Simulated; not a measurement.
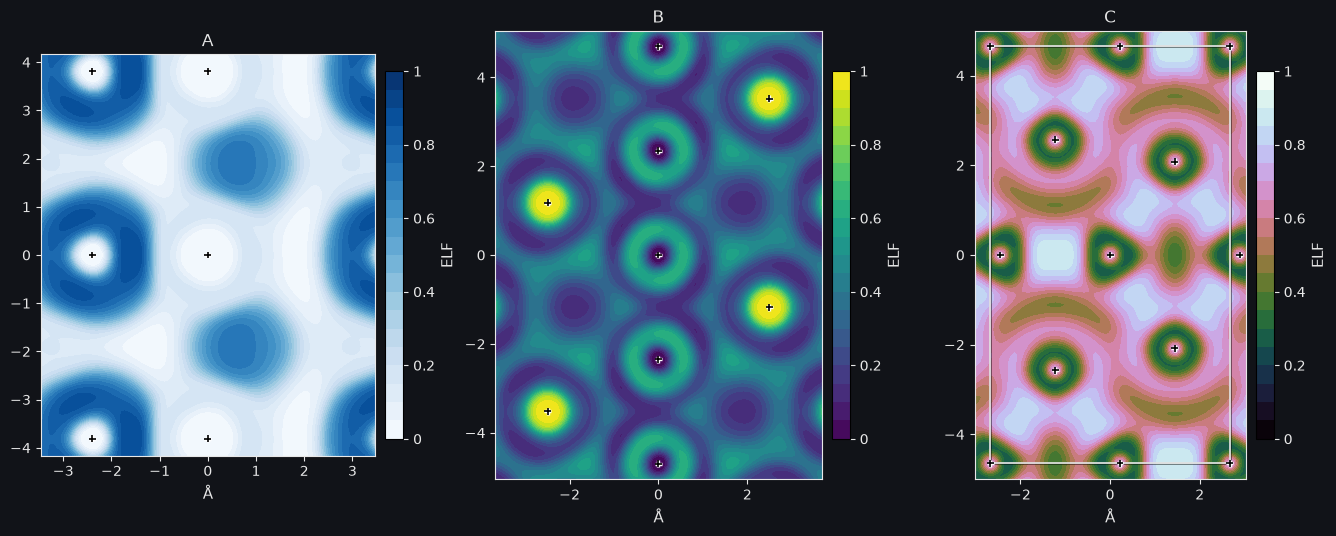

The ELF of 3 systems, each on a plane through atoms (crosses mark nuclei in the plane).

Computed with DFT r2SCAN, scalar-relativistic, plane waves, PAW.

System 1: Ti$_{2}$Co, the (011) plane of the conventional cell. Space group Fd-3m; computed pressure about 28 GPa in this cell; computed without spin polarisation.

```
Ti Co
1.0
     6.63904    0.00000    0.00000
     0.00000    6.63904    0.00000
     0.00000    0.00000    6.63904
Ti Co
16 8
Direct
  0.62500 0.12500 0.12500
  0.12500 0.62500 0.12500
  0.12500 0.12500 0.62500
  0.62500 0.62500 0.62500
  0.62500 0.37500 0.37500
  0.12500 0.87500 0.37500
  0.12500 0.37500 0.87500
  0.62500 0.87500 0.87500
  0.87500 0.37500 0.12500
  0.37500 0.87500 0.12500
  0.37500 0.37500 0.62500
  0.87500 0.87500 0.62500
  0.87500 0.12500 0.37500
  0.37500 0.62500 0.37500
  0.37500 0.12500 0.87500
  0.87500 0.62500 0.87500
  0.00000 0.00000 0.00000
  0.50000 0.50000 0.00000
  0.50000 0.00000 0.50000
  0.00000 0.50000 0.50000
  0.25000 0.25000 0.25000
  0.75000 0.75000 0.25000
  0.75000 0.25000 0.75000
  0.25000 0.75000 0.75000
```

System 2: Si, the (100) plane of the conventional cell. Space group Fmmm; a cell that goes back to a database of computed crystals (as listed there, or changed since), not necessarily the ambient phase.

```yaml
crystal:
  lattice:
    - [4.90068, 0.00000, 0.00000]
    - [0.00000, 5.34183, 0.00000]
    - [0.00000, 0.00000, 9.29823]
  atoms:
    - { symbol: Si, position: [0.50000, 0.22931, 0.00000] }
    - { symbol: Si, position: [0.00000, 0.72931, 0.00000] }
    - { symbol: Si, position: [0.00000, 0.22931, 0.50000] }
    - { symbol: Si, position: [0.50000, 0.72931, 0.50000] }
    - { symbol: Si, position: [0.00000, 0.27069, 0.00000] }
    - { symbol: Si, position: [0.50000, 0.77069, 0.00000] }
    - { symbol: Si, position: [0.50000, 0.27069, 0.50000] }
    - { symbol: Si, position: [0.00000, 0.77069, 0.50000] }
    - { symbol: Si, position: [0.50000, 0.00000, 0.27624] }
    - { symbol: Si, position: [0.00000, 0.50000, 0.27624] }
    - { symbol: Si, position: [0.00000, 0.00000, 0.77624] }
    - { symbol: Si, position: [0.50000, 0.50000, 0.77624] }
    - { symbol: Si, position: [0.00000, 0.00000, 0.22376] }
    - { symbol: Si, position: [0.50000, 0.50000, 0.22376] }
    - { symbol: Si, position: [0.50000, 0.00000, 0.72376] }
    - { symbol: Si, position: [0.00000, 0.50000, 0.72376] }
```

System 3: ZnS, the (110) plane of the standardised cell. Space group P2₁; changed on purpose from its base cell (strain -0.0100 x Voigt [0, 0, 0, 0, 0, 1], atoms carried along); not relaxed (largest force 0.3 eV/Å).

```
Zn S
1.0
     1.92200   -3.30995    0.00000
    -5.70000   -3.27184    0.00000
     0.00000    0.00000   -6.23400
Zn S
4 4
Direct
  0.50000 0.83333 0.00000
  0.00000 0.33333 0.00000
  0.00000 0.66667 0.50000
  0.50000 0.16667 0.50000
  0.50000 0.83333 0.61500
  0.00000 0.33333 0.61500
  0.00000 0.66667 0.11500
  0.50000 0.16667 0.11500
```

Which map belongs to which system?

Panel A is system 3, ZnS: the plane holds Zn and S. Zn–S (2.40 Å): the ELF peaks at about 0.90 in the valence shell of S, 0.9 Å from its nucleus, and is about 0.55 at the midpoint. Panel B is system 1, Ti$_{2}$Co: the plane holds Ti and Co. Ti–Ti (2.35 Å): the ELF is about 0.15 at the midpoint: no shared electron pair shows on this line. Panel C is system 2, Si: the plane holds Si. Si–Si (2.45 Å): the ELF peaks at about 0.90 between the atoms.

Run times: 3 timed runs behind this (r2SCAN single point; inputs of 4 to 6 atoms) took 21 s to 3.8 min of wall time each, on one thread of AMD EPYC (Zen 3) or Intel Xeon Platinum 8488C (Sapphire Rapids). Launch command: `dft run input.yaml --threads 1 --pin off --max-ram 2560MiB --backend cpu --events-out ev --progress --plain --runs-dir out`. The hosts were shared, so the times are rough. The program was a development build.
